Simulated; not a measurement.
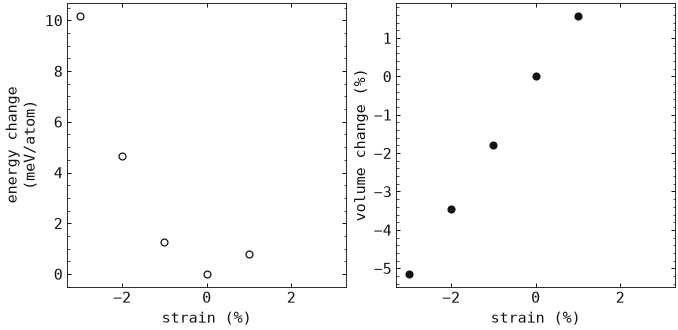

Plotted: energy change and volume change against strain for Sr, space group P6_3/mmc (No. 194).

The given structure:
```xyz
2
Lattice="4.1945 0.0000 0.0000 -2.0973 3.6326 0.0000 0.0000 0.0000 6.8785" Properties=species:S:1:pos:R:3 pbc="T T T"
Sr    0.0000    2.4217    1.7196
Sr    2.0973    1.2109    5.1589
```

Calculation: energy, stress and cell of a relaxed crystal along a series of strains, atoms and what the cell freedom names relaxed within the symmetry; plane waves with PAW datasets, Γ-centred k mesh; energies extrapolated to zero smearing. Level: PBEsol, no spin polarisation.

- wave cutoff: 420 eV
- k mesh: 12×12×8
- occupations: Gaussian
- smearing width: 0.1 eV
- strain kind: biaxial in the ab plane
- cell freedom: length and tilt of c free

The points at strain 2 % and 3 % are left out of the plot. What values does the calculation give there?

```json
{"strain (%)": "2", "energy change (meV/atom)": "3.48", "volume change (%)": "3.23"}
{"strain (%)": "3", "energy change (meV/atom)": "7.89", "volume change (%)": "4.85"}
```

Wall-clock times with 2 atoms in the input: PBEsol single point, 7.7 s; PBEsol cell relaxation (6 runs), 26 to 36 s each. They ran on one thread of Arm Neoverse V1. Each time covers all that its run computed. The hosts were shared, so the times are rough. The program was a development build.
